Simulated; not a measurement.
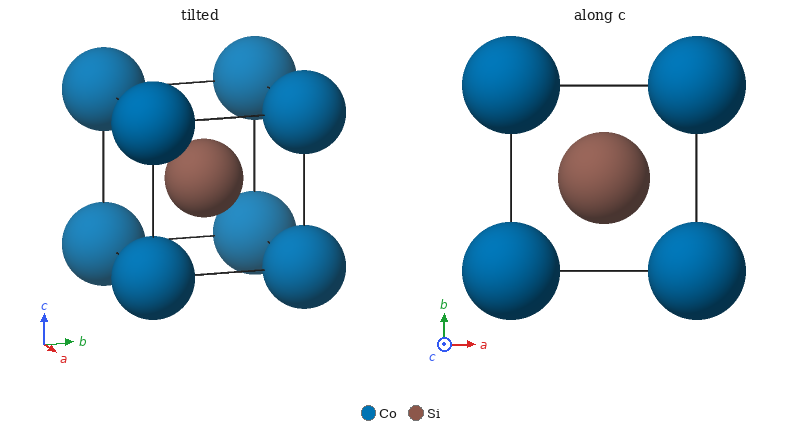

The image is a spheres-only drawing of a crystal, viewed slightly off an axis and along the c axis. The wireframe shows the conventional unit cell.

**Work out the formula from the picture.**

CoSi. The cell holds 1 Co, 1 Si, counting shared atoms by their share.

**Lattice type?**

Primitive cubic.

**Name the structure type.**

Caesium chloride (CsCl, B2) type.

It derives from a structure listed in the Materials Project. The geometry comes from a coarse first relaxation with the program, DFT r2SCAN, scalar-relativistic, plane waves, PAW.

Run time: the r2SCAN cell relaxation behind this needed 21 s of wall time on one thread of Intel Xeon Platinum 8259CL (Skylake/Cascade Lake). Shared host; development build.
